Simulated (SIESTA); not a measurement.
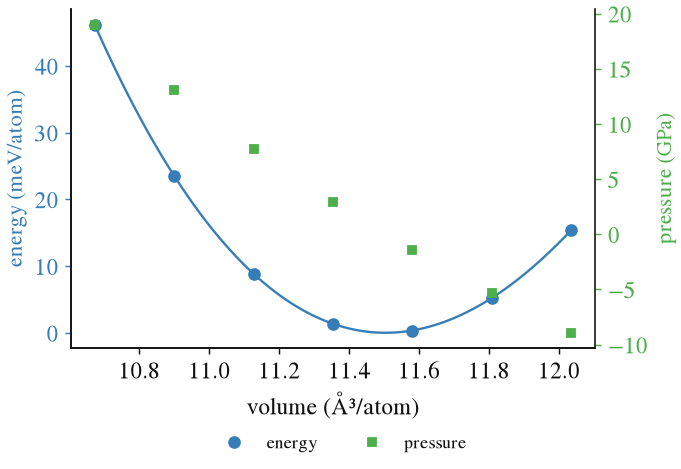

**Figure.** Energy and pressure against volume for TiO₂, space group I4_1/amd (No. 141).

A third-order Birch–Murnaghan fit gives V0 = 11.50 Å³/atom, B0 = 217 GPa and B′ = 4.1. The energy is 46.19 meV/atom at volume 10.67 Å³/atom and 15.37 meV/atom at 12.04 Å³/atom; the lowest computed point is at volume 11.58 Å³/atom (0.33 meV/atom), and no other minimum shows. The pressure falls from 19.01 GPa at volume 10.67 Å³/atom to −8.93 GPa at 12.04 Å³/atom, and changes sign near 11.51 Å³/atom.

How it was computed, with SIESTA 5.4.2: DFT in numerical atomic orbitals with pseudopotentials, no spin polarisation; energies at scaled volumes of the given cell, shape and fractions fixed, counted from the fit's minimum, third-order Birch-Murnaghan fit. Level: PBEsol.

```
         setting                                                                     value
          k mesh                                                                     8×8×8
     occupations                                                               Fermi–Dirac
  smearing width                                                                   0.05 eV
      potentials  PseudoDojo 0.4 standard, converted to PSML, two zetas on semicore shells
program settings                                             basis DZP, mesh cutoff 800 Ry
```

Cell as given: a = 5.458 Å, b = 5.458 Å, c = 5.458 Å, α = 139.43°, β = 139.43°, γ = 58.71°; 6 atoms.

Caveats: mulliken charges of long orbitals; the atomic fractions, and in a volume scan the shape, are frozen while scaling, which makes layered, chain and framework solids too stiff.

Timing: the PBEsol equation of state behind this (6 atoms in its input) took 16 min of wall time on one thread of Arm Neoverse V1. The host was shared with other jobs, which can slow a run.
